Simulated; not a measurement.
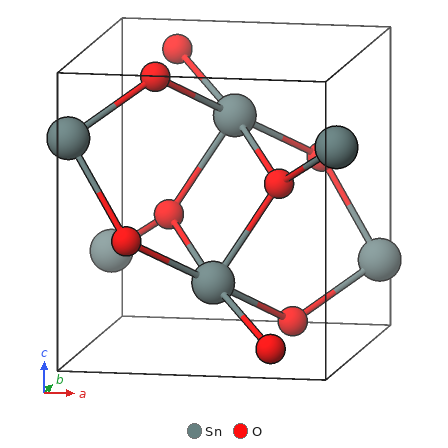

System: SnO₂, space group Pbcn (No. 60). The picture shows the conventional cell.

The given structure:
```xyz
12
Lattice="4.7428 0.0000 0.0000 0.0000 5.7514 0.0000 0.0000 0.0000 5.2485" Properties=species:S:1:pos:R:3 pbc="T T T"
Sn    2.3714    3.8327    3.9364
Sn    0.0000    4.7943    1.3121
Sn    2.3714    1.9186    1.3121
Sn    0.0000    0.9571    3.9364
O     3.4664    3.4829    0.4079
O     1.0951    5.1442    4.8406
O     3.6477    5.1442    3.0322
O     1.2763    3.4829    2.2163
O     3.4664    2.2685    3.0322
O     1.0951    0.6072    2.2163
O     3.6477    0.6072    0.4079
O     1.2763    2.2685    4.8406
```

How it was computed, with an electronic-structure code: perturbation theory at the zone centre of a relaxed insulator, optical modes (intensities summed over a level), dielectric tensors and Born charges, a negative frequency is imaginary, spin-unpolarised plane waves. Level: PBEsol.

```
            setting   value
periodic directions       3
         potentials     PAW
        wave cutoff  420 eV
             k mesh   4×4×4
```

What does the calculation give for the infrared spectrum of the zone-centre phonons?

The strongest infrared line is at 497.8 cm⁻¹, followed by 569.3 (77 % of it), 523.5 (75 % of it) and 403.9 (68 % of it).

```csv
frequency (cm⁻¹),infrared ((debye/Å)²/amu)
135.7,0
142.4,0
159.1,4.67
159.2,0
188.1,0.085
189.3,0
194.1,0
212.9,18.2
216.0,0
248.9,0
268.5,24
279.1,0
294.0,0
296.1,0
300.8,3.51
325.6,0
376.7,0
403.9,31.4
433.9,0
480.3,0
490.5,0
497.8,45.9
498.8,17
505.8,0
523.5,34.5
541.1,0
569.3,35.1
613.0,0
628.4,4
639.6,0
644.6,0
685.3,0
713.0,0
```

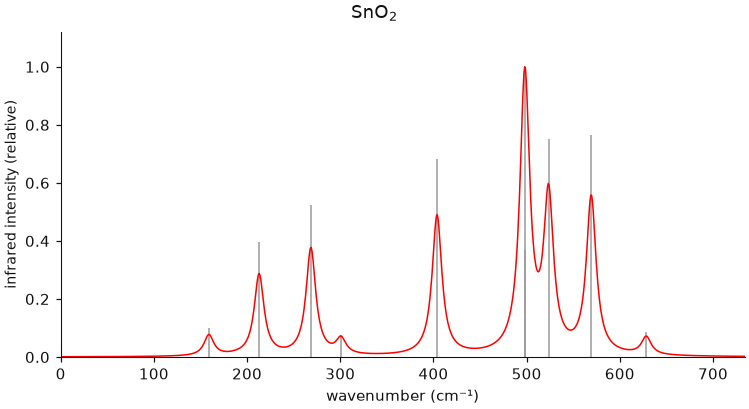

Lines are broadened by Lorentzians of 13 cm⁻¹ full width; the spectrum is scaled to its strongest line. These are zero-field (TO) frequencies; inactive modes don't show.

Keep in mind: empty bands loosely converged; response not fully shown to be converged on the k mesh; reference bands not vouched for.

The PBEsol phonon run behind this took 52 s of wall time on one NVIDIA H100 GPU, with 2 threads of AMD EPYC 7R13 (Zen 3). The host was shared with other jobs. The program was a development build.
